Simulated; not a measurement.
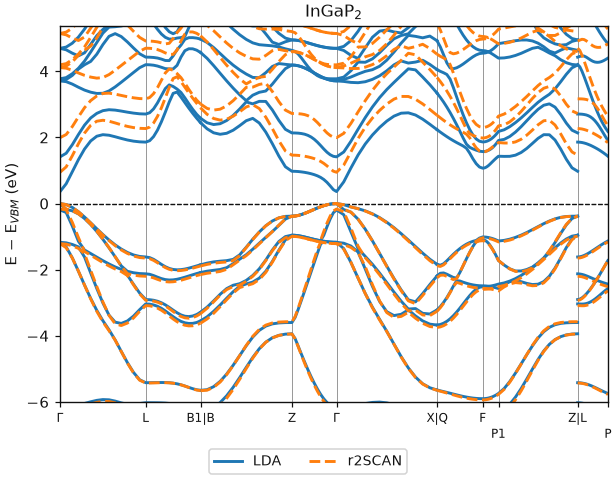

Band structures of InGaP2, space group R3m (No. 160), 4 atoms in the primitive cell (a = 4.055 Å, c = 19.903 Å (hexagonal axes)), by two methods on the same cell. Each is counted from its own valence-band top.

**How do the methods compare?**

LDA gives a gap of 0.36 eV along the path and r2SCAN gives a gap of 0.95 eV along the path. Over the top 3 filled bands the two differ by 0.03 eV on average.

Settings. LDA: built-in PAW, no spin polarisation, no spin-orbit coupling, 8×8×8 k mesh, 420 eV cutoff, Fermi-Dirac smearing of 0.05 eV. r2SCAN: built-in PAW, no spin polarisation, no spin-orbit coupling, 8×8×8 k mesh, 500 eV cutoff, Fermi-Dirac smearing of 0.05 eV.

In reduced coordinates of the cell that was run, L is (0.5, 0, 0), B1 is (0.5, 0.187, −0.187), B is (0.813, 0.5, 0.187), Z is (0.5, 0.5, 0.5), X is (0.344, 0, −0.344), Q is (0.656, 0.344, 0), F is (0.5, 0.5, 0), P1 is (0.656, 0.656, 0.187) and P is (0.813, 0.344, 0.344). The cell is at −4 GPa in LDA and −2 GPa in r2SCAN. Spin-orbit coupling is left out, which matters for In. The PAW data sets were made with another functional. LDA, GGA and most meta-GGA functionals understate gaps. The cell comes from a database of computed structures, and whether it is the stable form of this composition wasn't checked.

Wall-clock times with 4 atoms in the input: LDA band structure, 26 s; r2SCAN band structure, 37 s. They ran on one thread of Intel Xeon at 2.3 GHz. Launch command: `dft run input.yaml --threads 1 --pin off --max-ram 3584MiB --backend cpu --events-out ev --progress --plain --runs-dir out`. Each time covers all that its run computed. The hosts were shared, and the program was a development build.
